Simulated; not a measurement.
Given this structure:

```
Si
1.0
     3.84964    0.00000    0.00000
    -1.92482    3.33388    0.00000
     0.00000    0.00000   12.42965
Si
6
Direct
  0.66667 0.33333 0.03161
  0.33333 0.66667 0.77873
  0.00000 0.00000 0.28449
  0.66667 0.33333 0.22127
  0.33333 0.66667 0.96839
  0.00000 0.00000 0.71551
```

Q: What would you see if this were drawn?

A: The element is silicon. Space group: P-3m1 (No. 164). Lattice: primitive hexagonal. The cell holds six atoms. Si takes three kinds of site: 2d with four Si in a tetrahedral arrangement at 2.36 Å; 2d with four Si in a tetrahedral arrangement at 2.36 Å; 2c with three Si in a trigonal pyramidal arrangement at 2.36 Å. The bonds build Si layers parallel to (001).

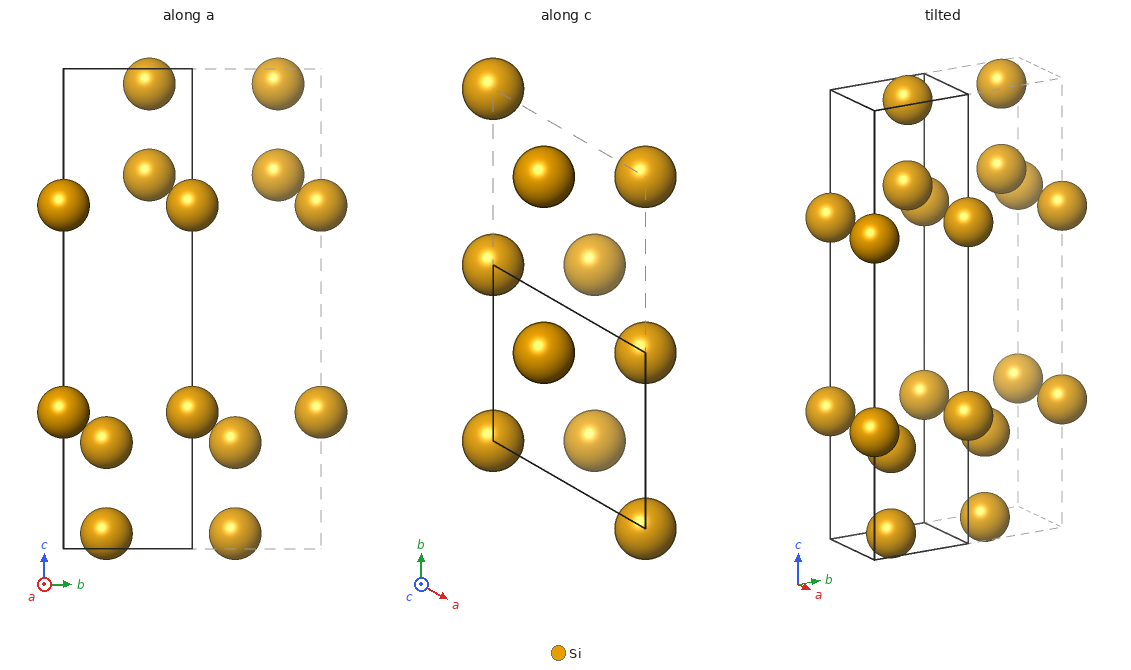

We look at a spheres-only model of the crystal along the a axis, along the c axis and slightly off an axis. The solid frame is a single conventional unit cell within a 1×2×1 block. Colours: silicon orange.

The initial geometry was a measured structure from the Crystallography Open Database. The cell was then strained or its atoms displaced on purpose. It went into a calculation with the program.

The r2SCAN single point behind this (6 atoms in its input) took 4.9 s of wall time on 2 threads of virtual AMD Turin (Zen 5), with a peak memory of 0.81 GiB. The command was `dft run input.yaml --threads 2 --pin off --max-ram 5120MiB --backend cpu --events-out ev --progress --plain --runs-dir out`. The host was shared with other jobs. The program was a development build.
